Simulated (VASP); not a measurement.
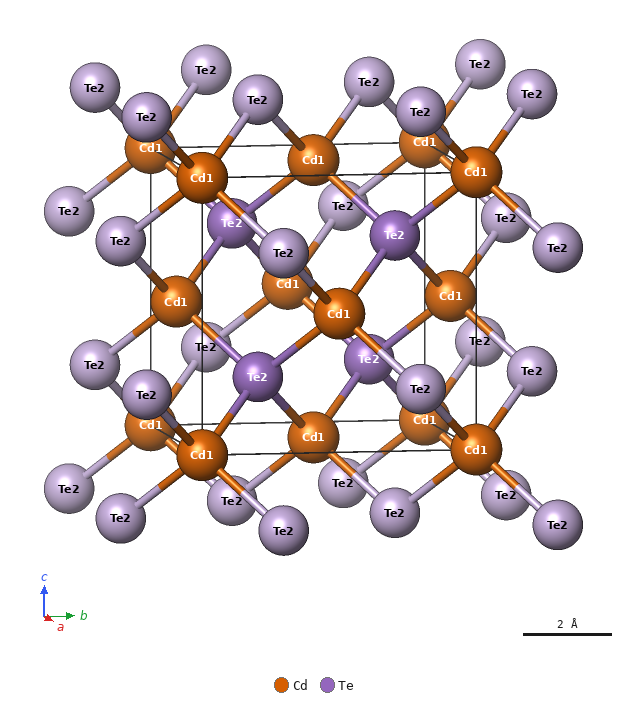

*The structure as given in the input (ball-and-stick view of the cell 4 times as large as that of the calculation, set on its symmetry axes, seen slightly off an axis; neighbours outside the cell are drawn fainter; atoms are numbered from 1 in the order of the input).*

Near neighbours in the crystal (not all of them lie inside the picture): Cd has 4 Te at 2.77 Å; Te has 4 Cd at 2.77 Å.

CdTe: geometry relaxation

System: CdTe (F-43m, 2 atoms in the cell).
Method: Kohn-Sham DFT of a periodic cell, PBE with D3(BJ), VASP PAW PBE potentials, recommended, no spin polarisation (VASP 6.6.1).

The structure derives from an entry of the Crystallography Open Database.

OSZICAR
```
N       E                     dE             d eps       ncg     rms          rms(c)
DAV:   1     0.111911688902E+03    0.11191E+03   -0.91053E+03   762   0.135E+03
DAV:   2    -0.456652593746E+00   -0.11237E+03   -0.10763E+03   844   0.292E+02
DAV:   3    -0.489148187632E+01   -0.44348E+01   -0.44270E+01   924   0.606E+01
DAV:   4    -0.493452558635E+01   -0.43044E-01   -0.43040E-01  1047   0.527E+00
DAV:   5    -0.493473497328E+01   -0.20939E-03   -0.20939E-03   929   0.295E-01    0.616E+00
RMM:   6    -0.472302948062E+01    0.21171E+00   -0.44004E-01   754   0.545E+00    0.472E+00
RMM:   7    -0.470653553080E+01    0.16494E-01   -0.11785E-01   754   0.199E+00    0.173E+00
RMM:   8    -0.470680793508E+01   -0.27240E-03   -0.72201E-03   754   0.950E-01    0.424E-01
RMM:   9    -0.470703776598E+01   -0.22983E-03   -0.11591E-03   761   0.320E-01    0.107E-01
RMM:  10    -0.470707217583E+01   -0.34410E-04   -0.19892E-04   779   0.112E-01    0.396E-02
RMM:  11    -0.470708821683E+01   -0.16041E-04   -0.40505E-05   758   0.506E-02    0.211E-02
RMM:  12    -0.470708870645E+01   -0.48962E-06   -0.72823E-06   756   0.265E-02    0.475E-03
RMM:  13    -0.470708884449E+01   -0.13804E-06   -0.16586E-06   762   0.116E-02    0.351E-03
RMM:  14    -0.470708868263E+01    0.16186E-06   -0.57814E-07   572   0.583E-03    0.122E-03
RMM:  15    -0.470708873286E+01   -0.50226E-07   -0.14700E-07   526   0.328E-03
   1 F= -.54261260E+01 E0= -.54261260E+01  d E =-.542613E+01
```

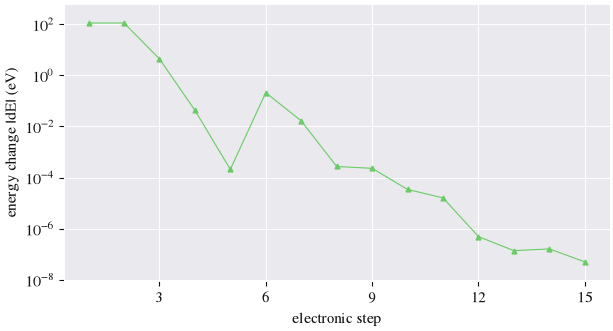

*Convergence of the self-consistent field: energy change |dE| against the electronic step.*

It takes 15 electronic steps. The density is held fixed in the first few steps, and dE rises again when its update begins.

Parts of OUTCAR
```
PREC = Accurate
   ENCUT = 600
   EDIFF = 1E-7
   ISMEAR = 0
   LREAL = False
   LASPH = True
   NELM = 80
   ISIF = 2
   GGA = PE
   IVDW = 12
   IBRION = 2
   NSW = 40
   EDIFFG = -0.01
 IVDW          = 12
 VDW_S6        =  1.00000000  s6, scaling of the dipole-dipole dispersion
 VDW_S8        =  0.78750002  s8, scaling of the dipole-quadrupole dispersion
 VDW_A1        =  0.42890000  a1, scaling of the critical radii
 VDW_A2        =  4.44070005  a2, offset of the critical radii
 VDW_RADIUS    = 50.20216178  two-body interaction cutoff (in Angstroms)
 VDW_CNRADIUS  = 21.16708996  CN, coordination number cutoff (in Angstroms)

 ion  position               nearest neighbor table
   1  0.000  0.000  0.000-   2 2.77   2 2.77   2 2.77   2 2.77
   2  0.250  0.250  0.250-   1 2.77   1 2.77   1 2.77   1 2.77

  LATTYP: Found a face centered cubic cell.
 ALAT       =     6.3883987478

  Lattice vectors:

 A1 = (   0.0000000000,   3.1941993739,   3.1941993739)
 A2 = (   3.1941993739,   0.0000000000,   3.1941993739)
 A3 = (   3.1941993739,   3.1941993739,   0.0000000000)

Analysis of symmetry for initial positions (statically):
=====================================================================
 Subroutine PRICEL returns:
 Original cell was already a primitive cell.

 Routine SETGRP: Setting up the symmetry group for a
 face centered cubic supercell.

 Subroutine GETGRP returns: Found 24 space group operations
 (whereof 24 operations were pure point group operations)
 out of a pool of 48 trial point group operations.

The static configuration has the point symmetry T_d .

Analysis of symmetry for dynamics (positions and initial velocities):
=====================================================================
 Subroutine PRICEL returns:
 Original cell was already a primitive cell.

 Routine SETGRP: Setting up the symmetry group for a
 face centered cubic supercell.

 Subroutine GETGRP returns: Found 24 space group operations
 (whereof 24 operations were pure point group operations)
 out of a pool of 48 trial point group operations.

The dynamic configuration has the point symmetry T_d .

 Subroutine INISYM returns: Found 24 space group operations
 (whereof 24 operations are pure point group operations),
 and found     1 'primitive' translations

----------------------------------------------------------------------------------------

                                     Primitive cell

  volume of cell :      65.1803

  direct lattice vectors                    reciprocal lattice vectors
     0.000000000  3.194199374  3.194199374    -0.156533748  0.156533748  0.156533748
     3.194199374  0.000000000  3.194199374     0.156533748 -0.156533748  0.156533748
     3.194199374  3.194199374  0.000000000     0.156533748  0.156533748 -0.156533748

  length of vectors
     4.517280075  4.517280075  4.517280075     0.271124405  0.271124405  0.271124405

  position of ions in fractional coordinates (direct lattice)
     0.000000000  0.000000000  0.000000000
     0.250000000  0.250000000  0.250000000

  ion indices of the primitive-cell ions
   primitive index   ion index
                 1           1
                 2           2

----------------------------------------------------------------------------------------

 KPOINTS: Automatic mesh

Automatic generation of k-mesh.
 Grid dimensions read from file:
 generate k-points for:    8    8    8

 Generating k-lattice:

  Cartesian coordinates                     Fractional coordinates (reciprocal lattice)
    -0.019566719  0.019566719  0.019566719     0.125000000  0.000000000  0.000000000
     0.019566719 -0.019566719  0.019566719     0.000000000  0.125000000  0.000000000
     0.019566719  0.019566719 -0.019566719     0.000000000  0.000000000  0.125000000

  Length of vectors
     0.033890551  0.033890551  0.033890551

  Shift w.r.t. Gamma in fractional coordinates (k-lattice)
     0.000000000  0.000000000  0.000000000

 Subroutine IBZKPT returns following result:
 ===========================================

 Found     29 irreducible k-points:

 Following reciprocal coordinates:
            Coordinates               Weight
  0.000000  0.000000  0.000000      1.000000
  0.125000  0.000000  0.000000      8.000000
  0.250000  0.000000  0.000000      8.000000
  0.375000  0.000000  0.000000      8.000000
  0.500000  0.000000  0.000000      4.000000
  0.125000  0.125000  0.000000      6.000000
  0.250000  0.125000  0.000000     24.000000
  0.375000  0.125000  0.000000     24.000000
  0.500000  0.125000  0.000000     24.000000
 -0.375000  0.125000  0.000000     24.000000
 -0.250000  0.125000  0.000000     24.000000
 -0.125000  0.125000  0.000000     12.000000
  0.250000  0.250000  0.000000      6.000000
  0.375000  0.250000  0.000000     24.000000
  0.500000  0.250000  0.000000     24.000000
 -0.375000  0.250000  0.000000     24.000000
 -0.250000  0.250000  0.000000     12.000000
  0.375000  0.375000  0.000000      6.000000
  0.500000  0.375000  0.000000     24.000000
 -0.375000  0.375000  0.000000     12.000000
  0.500000  0.500000  0.000000      3.000000
  0.375000  0.250000  0.125000     24.000000
  0.500000  0.250000  0.125000     48.000000
 -0.375000  0.250000  0.125000     24.000000
 [... further k-points ...]
   k-points           NKPTS =     29   k-points in BZ     NKDIM =     29   number of bands    NBANDS=     13
   number of dos      NEDOS =    301   number of ions     NIONS =      2
   total plane-waves  NPLWV =  46656
   dimension x,y,z NGX =    36 NGY =   36 NGZ =   36
   dimension x,y,z NGXF=    72 NGYF=   72 NGZF=   72
   ions per type =               1   1
   NGX,Y,Z   is equivalent  to a cutoff of  13.25, 13.25, 13.25 a.u.
   NGXF,Y,Z  is equivalent  to a cutoff of  26.50, 26.50, 26.50 a.u.
 SYSTEM =  unknown system
   PREC   = accura    normal or accurate (medium, high low for compatibility)
   ISTART =      0    job   : 0-new  1-cont  2-samecut
   ICHARG =      2    charge: 1-file 2-atom 10-const
   ISPIN  =      1    spin polarized calculation?
   LNONCOLLINEAR =      F non collinear calculations
   LSORBIT =      F    spin-orbit coupling
   LASPH  =      T    aspherical Exc in radial PAW
   ENCUT  =  600.0 eV  44.10 Ry    6.64 a.u.   9.02  9.02  9.02*2*pi/ulx,y,z
   NELM   =     80;   NELMIN=  2; NELMDL= -5     # of ELM steps
   EDIFF  = 0.1E-06   stopping-criterion for ELM
   LREAL  =      F    real-space projection
   EDIFFG = -.1E-01   stopping-criterion for IOM
   NSW    =     40    number of steps for IOM
   IBRION =      2    ionic relax: 0-MD 1-quasi-New 2-CG
   NFREE  =      1    steps in history (QN), initial steepest desc. (CG)
   ISIF   =      2    stress and relaxation
   ISYM   =      2    0-nonsym 1-usesym 2-fastsym
   POTIM  = 0.5000    time-step for ionic-motion
   TEBEG  =    0.0;   TEEND  =   0.0 temperature during run
   PSTRESS=    0.0 pullay stress
   NELECT =      18.0000    total number of electrons
   NUPDOWN=      -1.0000    fix difference up-down
   EMIN   =  10.00;   EMAX   =-10.00  energy-range for DOS
   EFERMI =   0.00;   METHOD = LEGACY
   ISMEAR =     0;   SIGMA  =   0.03  broadening in eV -4-tet -1-fermi 0-gaus
   EFERMI_NEDOS =   21; number of points for ismear=-14 and -15
   IALGO  =     68    algorithm
   IMIX   =      4    mixing-type and parameters
     AMIX     =   0.40;   BMIX     =  1.00
     AMIX_MAG =   1.60;   BMIX_MAG =  1.00
  volume/ion in A,a.u.               =      32.59       219.93
  Fermi-wavevector in a.u.,A,eV,Ry     =   1.066089  2.014617 15.463657  1.136547
  Thomas-Fermi vector in A             =   2.201662
   LORBIT       =      0    0 simple, 1 ext, 2 COOP (PROOUT), +10 PAW based schemes
   GGA     = PE    functional components
   LHFCALC =     F    Hartree Fock is set to
   AEXX    =    0.0000 exact exchange contribution
   IVDW    =    12    specifies the selected vdW correction
   LEPSILON=     F    determine dielectric tensor
   LRPA    =     F    only Hartree local field effects (RPA)
 conjugate gradient relaxation of ions
 non-spin polarized calculation
 RMM-DIIS sequential band-by-band and
 Gauss-broadening in eV      SIGMA  =   0.03
  energy-cutoff  :      600.00
  volume of cell :       65.18
 maximum number of plane-waves:      2200
   NGX = 17   NGY = 17   NGZ = 17

 number of electron      17.9999998 magnetization

 Free energy of the ion-electron system (eV)
  ---------------------------------------------------
  ext. energy  EPLUGINS =         0.00000000
  ---------------------------------------------------
  free energy    TOTEN  =        -4.70708873 eV

  energy without entropy =       -4.70708873  energy(sigma->0) =       -4.70708873

 E-fermi :   2.9355     XC(G=0):  -8.7775     alpha+bet : -7.7562

 val. band max:        2.7514501909   @ k =   0.0000   0.0000   0.0000
 cond. band min:       3.6564464409   @ k =   0.0000   0.0000   0.0000
 fundamental gap:      0.9049962500
 Fermi energy:         2.9354510026

 k-point     1 :       0.0000    0.0000    0.0000
  band No.  band energies     occupation
      1      -8.6794      2.00000
      2      -5.6953      2.00000
      3      -5.6953      2.00000
      4      -5.6953      2.00000
      5      -5.4013      2.00000
      6      -5.4013      2.00000
      7       2.7515      2.00000
      8       2.7515      2.00000
      9       2.7515      2.00000
     10       3.6564      0.00000
     11       7.3199      0.00000
     12       7.3199      0.00000
     13       7.3199      0.00000

 k-point     2 :       0.1250    0.0000    0.0000
  band No.  band energies     occupation
      1      -8.6151      2.00000
      2      -5.6828      2.00000
      3      -5.6828      2.00000
      4      -5.6478      2.00000
      5      -5.4025      2.00000
      6      -5.4025      2.00000
      7       1.4971      2.00000
      8       2.6006      2.00000
      9       2.6006      2.00000
     10       4.5193      0.00000
     11       7.3350      0.00000
     12       7.5449      0.00000
     13       7.5449      0.00000

 k-point     3 :       0.2500    0.0000    0.0000
  band No.  band energies     occupation
      1      -8.4591      2.00000
      2      -5.6549      2.00000
      3      -5.6549      2.00000
      4      -5.4839      2.00000
      5      -5.4020      2.00000
      6      -5.4020      2.00000
      7      -0.0924      2.00000
      8       2.2839      2.00000
      9       2.2839      2.00000
     10       4.8143      0.00000
     11       7.8962      0.00000
     12       7.8962      0.00000
     13       8.2074      0.00000

 k-point     4 :       0.3750    0.0000    0.0000
  band No.  band energies     occupation
      1      -8.3043      2.00000
      2      -5.6318      2.00000
      3      -5.6318      2.00000
      4      -5.3959      2.00000
      5      -5.3959      2.00000
      6      -5.2001      2.00000
      7      -1.3811      2.00000
      8       2.0127      2.00000
      9       2.0127      2.00000
     10       4.6845      0.00000
     11       7.9562      0.00000
     12       7.9562      0.00000
     13       9.5301      0.00000

 k-point     5 :       0.5000    0.0000    0.0000
  band No.  band energies     occupation
      1      -8.2416      2.00000
      2      -5.6240      2.00000
      3      -5.6240      2.00000
      4      -5.3913      2.00000
      5      -5.3913      2.00000
      6      -5.0127      2.00000
      7      -1.9280      2.00000
      8       1.9100      2.00000
      9       1.9100      2.00000
     10       4.6126      0.00000
     11       7.9185      0.00000
     12       7.9185      0.00000
     13       9.8556      0.00000

 [... the levels of 18 k-points are left out ...]

 k-point    24 :      -0.3750    0.2500    0.1250
  band No.  band energies     occupation
      1      -8.1758      2.00000
      2      -5.5959      2.00000
      3      -5.5815      2.00000
      4      -5.4200      2.00000
      5      -5.3957      2.00000
      6      -4.9061      2.00000
      7      -1.7160      2.00000
      8       0.5337      2.00000
      9       1.3761      2.00000
     10       6.0811      0.00000
     11       7.3009      0.00000
     12       8.7965      0.00000
     13      10.0536      0.00000

 [... further k-points ...]

------------------------ aborting loop because EDIFF is reached ----------------------------------------

 Edisp (eV)   -0.71904

 E8    (eV) :    -0.3238

  FORCE on cell =-STRESS in cart. coord.  units (eV):
  Direction    XX          YY          ZZ          XY          YZ          ZX
  --------------------------------------------------------------------------------------
  -------------------------------------------------------------------------------------
  Total       1.16951     1.16951     1.16951     0.00000    -0.00000     0.00000
  in kB      28.74741    28.74741    28.74741     0.00000    -0.00000     0.00000
  external pressure =       28.75 kB  Pullay stress =        0.00 kB

 VOLUME and BASIS-vectors are now :
 -----------------------------------------------------------------------------
  energy-cutoff  :      600.00
  volume of cell :       65.18
      direct lattice vectors                 reciprocal lattice vectors
     0.000000000  3.194199374  3.194199374    -0.156533748  0.156533748  0.156533748
     3.194199374  0.000000000  3.194199374     0.156533748 -0.156533748  0.156533748
     3.194199374  3.194199374  0.000000000     0.156533748  0.156533748 -0.156533748

 POSITION                                       TOTAL-FORCE (eV/Angst)
 -----------------------------------------------------------------------------------
      0.00000      0.00000      0.00000         0.000000     -0.000000     -0.000000
      1.59710      1.59710      1.59710        -0.000000      0.000000      0.000000
 -----------------------------------------------------------------------------------
    total drift:                               -0.000000     -0.000000     -0.000000

  FREE ENERGIE OF THE ION-ELECTRON SYSTEM (eV)
  ---------------------------------------------------
  free  energy   TOTEN  =        -5.4261260415 eV

  energy  without entropy=       -5.4261260415  energy(sigma->0) =       -5.42612604

 reached required accuracy - stopping structural energy minimisation
```

CONTCAR
```
CdTe
   1.00000000000000
     0.0000000000000000    3.1941993739000001    3.1941993739000001
     3.1941993739000001    0.0000000000000000    3.1941993739000001
     3.1941993739000001    3.1941993739000001    0.0000000000000000
  Cd              Te
     1     1
Direct
     0.0000000000000000    0.0000000000000000    0.0000000000000000
     0.2500000000000000    0.2500000000000000    0.2500000000000000

  0.00000000E+00  0.00000000E+00  0.00000000E+00
  0.00000000E+00  0.00000000E+00  0.00000000E+00
```

This output came from the following input.

INCAR
```
PREC = Accurate ; ENCUT = 600
EDIFF = 1E-7 ; ISMEAR = 0
SIGMA = 0.03 ; LREAL = False
LASPH = True ; NELM = 80
ALGO = Fast ; ISIF = 2
LWAVE = False ; LCHARG = False
GGA = PE ; IVDW = 12
IBRION = 2 ; NSW = 40
EDIFFG = -0.01
```

KPOINTS
```
Automatic mesh
0
Gamma
  8 8 8
```

POSCAR
```
CdTe                                    
1.0
    0.0000000000      3.1941993739      3.1941993739
    3.1941993739      0.0000000000      3.1941993739
    3.1941993739      3.1941993739      0.0000000000
  Cd              Te            
     1     1
Direct
     0.0000000000000000    0.0000000000000000    0.0000000000000000
     0.2500000000000000    0.2500000000000000    0.2500000000000000
```

Launch command:
```bash
cat potpaw_PBE.64/Cd/POTCAR potpaw_PBE.64/Te/POTCAR > POTCAR
mpirun -np 1 vasp_std > vasp.out
```

Results in brief

- outcome: converged
- space group (tolerance 0.01 Å): F-43m (216)
- electrons treated: 18
- free energy: −5.4261 eV
- dispersion energy: −0.7190 eV
- Fermi energy: 2.935 eV
- gap on the k-point mesh: 0.90 eV
- pressure: 2.87 GPa
- final volume: 65.18 Å³
- largest force (length of the vector): under 0.001 eV/Å
- hardware: 1 thread of Intel Xeon (Granite Rapids), 176 GiB of memory available, shared host
- wall time: 12 s
- peak memory: 0.22 GiB
